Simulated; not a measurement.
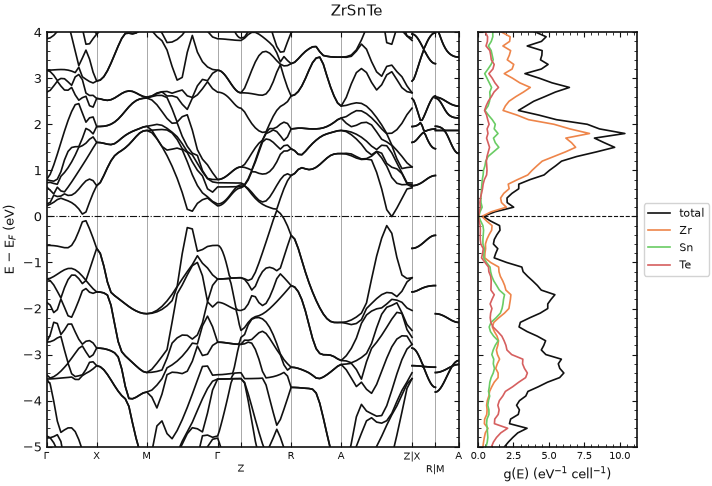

Write a caption that states what the plot shows.

Band structure and density of states of ZrSnTe, space group P4/nmm (No. 129), 6 atoms in the cell. DFT r2SCAN, scalar-relativistic, plane waves, PAW, no spin polarisation, 10×10×4 k mesh. Energies are counted from the Fermi level. The partial curves are projected on Löwdin-orthogonalised atomic shells.

A metal: bands cross the Fermi level along this path. At R the nearest levels lie 0.41 eV below and 0.89 eV above the Fermi level. The density of states at the Fermi level isn't well fixed here: it changes fast, and within 0.3 eV it runs from 0.36 to 2.5 per eV and cell. The tallest peak in the window is at 1.8 eV; by projected weight it is Zr (75 %) and Sn (15 %).

Run time: the r2SCAN single point behind this (6 atoms in its input) needed 2 min of wall time on one thread of Intel Xeon 6975P-C (Granite Rapids). The host was shared with other jobs. The program was a development build.
